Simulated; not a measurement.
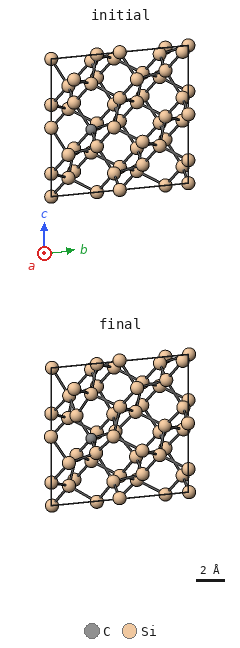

The structure of a defect cell of composition Si$_{47}$C before (top) and after (bottom) a relaxation, at one scale.

The picture is a ball-and-stick view of the cell of the calculation (origin shifted), seen along the a axis.

Case: C on a Si site (f), charge +0, atoms relaxed at the host's cell.

Computed with DFT PBE, scalar-relativistic, plane waves, PAW. Set-up: plane-wave cutoff 420 eV; k-point mesh 2 × 2 × 2; occupations gaussian; smearing width 0.02 eV; mesh shifted by (0.5, 0.5, 0.5); no spin polarisation; atoms relaxed in a fixed cell; force threshold 0.025 eV/Å; at most 45 steps.

What changed between the two?

Answer. The largest moves, 0.34 Å, are those of Si atoms. C stays in place. The cell stays as it was. Among the contacts that change: C–Si 2.363 → 2.019 Å, C–Si 2.381 → 2.050 Å, Si–Si 2.363 → 2.426 Å, Si–Si 2.381 → 2.439 Å. Bond angles that change, for instance: Si–Si–Si 109.8° → 102.1°, Si–Si–Si 109.1° → 116.4°, Si–Si–Si 109.8° → 116.9°. The energy falls by 1.952 eV per cell of the calculation in 4 accepted moves (5 points after the start). Largest force component: 2.2 eV/Å at the start, 0.018 eV/Å at the end. 1 step only repeated the SCF at the same geometry. The run took 88 s on 4 threads of Arm Neoverse V1, with other jobs on the host, peak memory 1.6 GiB.
